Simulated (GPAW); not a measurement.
System: CdS, space group P3m1, 2 atoms in the cell; a = 4.261 Å, c = 5.804 Å (hexagonal axes). Starting point: PBE, GPAW PAW data sets (gpaw-data 1.2.1), no spin polarisation, no spin-orbit coupling, 4×4×4 k mesh, 450 eV cutoff, Fermi-Dirac smearing of 0.001 eV (GPAW). Many-body step: G0W0 with response cutoff 150 eV, frequency model plasmon pole and response bands 380, extrapolated in the response cutoff.

In PBE the smallest gap over these k points is 1.44 eV, with direct gaps of 1.44 eV at Γ and 1.73 eV at A.

Q: What does G0W0 give?

A: Over the k points that were corrected, the smallest gap goes from 1.44 eV in PBE (direct at Γ to within 0.02 eV) to 2.98 eV in G0W0 (direct at Γ to within 0.02 eV), a change of +1.54 eV (+107 %). Counted from the valence top, the lowest empty level moves by +1.54 eV at Γ and +1.64 eV at A: a spread of 0.10 eV on a mean of 1.59 eV, so one scissor shift describes this level well. The quasiparticle weight (renormalisation factor) lies between 0.78 and 0.81 for the top filled and first empty levels.

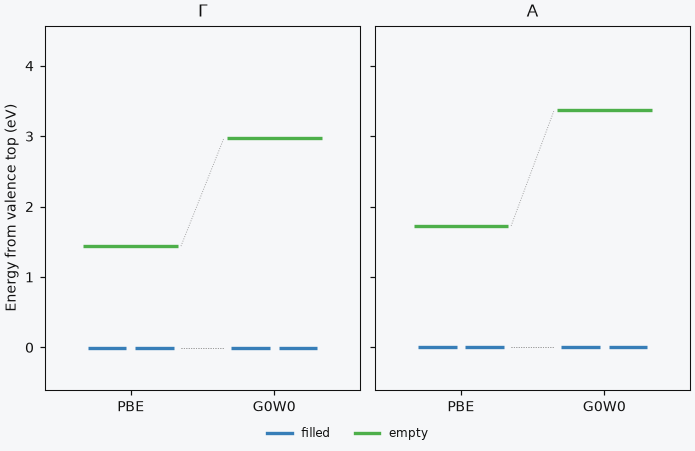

Levels at Γ and A in PBE and in G0W0, each set counted from its own valence top.

| k point | PBE direct gap (eV) | G0W0 direct gap (eV) |
| --- | --- | --- |
| Γ | 1.44 | 2.98 |
| A | 1.73 | 3.37 |

The k mesh is coarse (spacing up to 0.43 Å⁻¹), so the values aren't converged. The quasiparticle gap is taken among the few k points that were corrected. The long-wavelength limit can be off by several per cent where d states take part. The usual form of CdS is wurtzite or zincblende. The mesh is finite, so these values aren't fully converged.

Time and hardware: the GPAW run behind this (2 atoms in its input) took 36 min on one thread of Intel Xeon Platinum 8375C (Ice Lake). The host was shared with other jobs.
